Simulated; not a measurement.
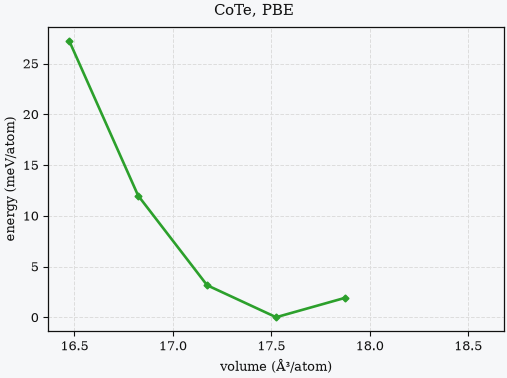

Plotted: energy against volume for CoTe, space group P6_3/mmc (No. 194).

Cell as given: a = 3.886 Å, b = 3.886 Å, c = 5.360 Å, α = 90.00°, β = 90.00°, γ = 120.00°; 4 atoms.

Method: plane-wave DFT, collinear spins; energies at scaled volumes of the given cell, shape and fractions fixed, counted from the fit's minimum, third-order Birch-Murnaghan fit. Level: PBE, collinear spin.

- k mesh: 8×8×5
- occupations: Fermi–Dirac
- smearing width: 0.05 eV
- potentials: built-in PAW
- wave cutoff: 420 eV
- density cutoff: 1680 eV

The points at volume 18.23 Å³/atom and 18.58 Å³/atom are left out of the plot. What values does the calculation give there?

```json
{"volume (Å³/atom)": "18.23", "energy (meV/atom)": "8.19"}
{"volume (Å³/atom)": "18.58", "energy (meV/atom)": "18.36"}
```

Caveats: shape and atomic fractions are frozen while scaling, which makes layered, chain and framework solids too stiff.

Timing: the PBE equation of state behind this (4 atoms in its input) took 55 s of wall time on 2 threads of Arm Neoverse V2. The host was shared, so the time is rough. The program was a development build.
